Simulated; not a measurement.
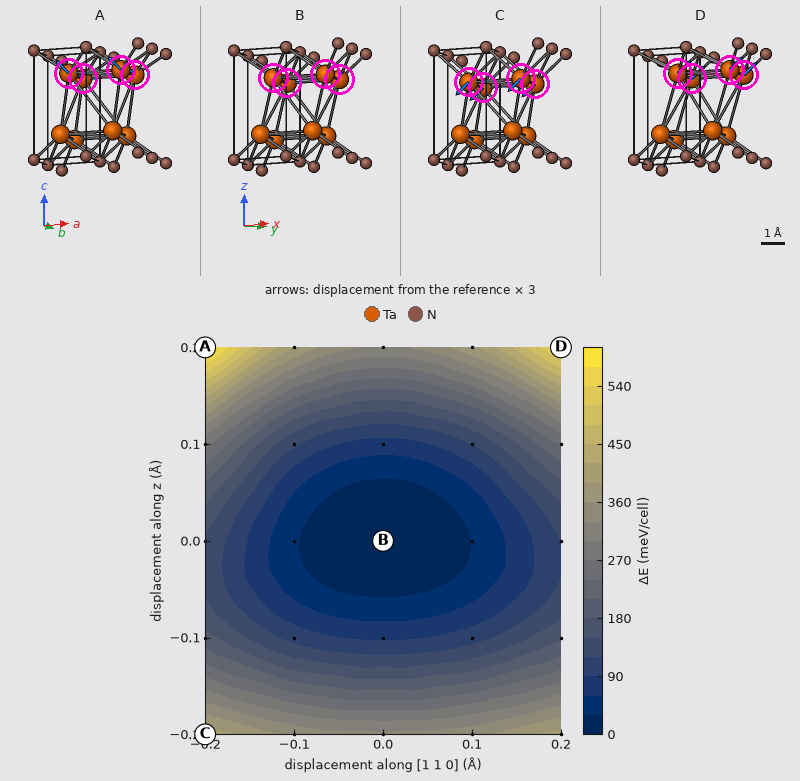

Energy scan for crystalline Ta$_{2}$N (P-3m1), in which a Ta atom (one in each cell of 3 atoms) is moved over the plane of the Cartesian directions [1 1 0] and z, all else fixed. The map is interpolated between the computed points (dots). The lettered frames are marked on it. The picture is a ball-and-stick view of the cell of the calculation, repeated 2 × 2 × 1 with one cell outlined, seen nearly along the normal of the scanned plane. The ringed atoms are those of the scanned coordinates. Blue arrows: displacements from the reference.

Computed with DFT PBE, scalar-relativistic, plane waves, PAW. Settings: plane-wave cutoff 420 eV; k-point mesh 18 × 18 × 10; occupations gaussian; smearing width 0.15 eV; no spin polarisation. Energies (free energies at the smearing named) are counted from the relaxed crystal.

Question: What does the map show?

Answer: In pairs of (displacement along [1 1 0] (Å); displacement along z (Å)): the lowest computed point lies at (0.00, 0.00) (0 meV/cell), the highest at (−0.20, 0.20) (599 meV/cell).  Over the ranges scanned the energy rises more along the second axis, the displacement along z. The frames lie at A (−0.20, 0.20): 599 meV/cell, B (0.00, 0.00): 0 meV/cell, C (−0.20, −0.20): 407 meV/cell, D (0.20, 0.20): 549 meV/cell.

The computed points:

Rows: displacement along [1 1 0] (Å); columns: displacement along z (Å); values in meV/cell.

```
       −0.20  −0.10  0.00  0.10  0.20
−0.20    407    190   147   280   599
−0.10    352    109    34   125   388
 0.00    336     84     0    77   323
 0.10    351    107    30   120   382
 0.20    401    175   121   243   549
```

Timing: 25 of the runs behind this (PBE single point; inputs of 3 atoms) took 3.2 to 24 s of wall time each (median 16 s), on 1 to 2 threads of AMD EPYC 9R45 (Zen 5) or Intel Xeon Platinum 8259CL (Skylake/Cascade Lake). Launch command of the longest: `dft run input.yaml --threads 2 --pin off --max-ram 5120MiB --backend cpu --events-out ev --progress --plain --runs-dir out`. The hosts were shared, so the times are rough. The program was a development build.
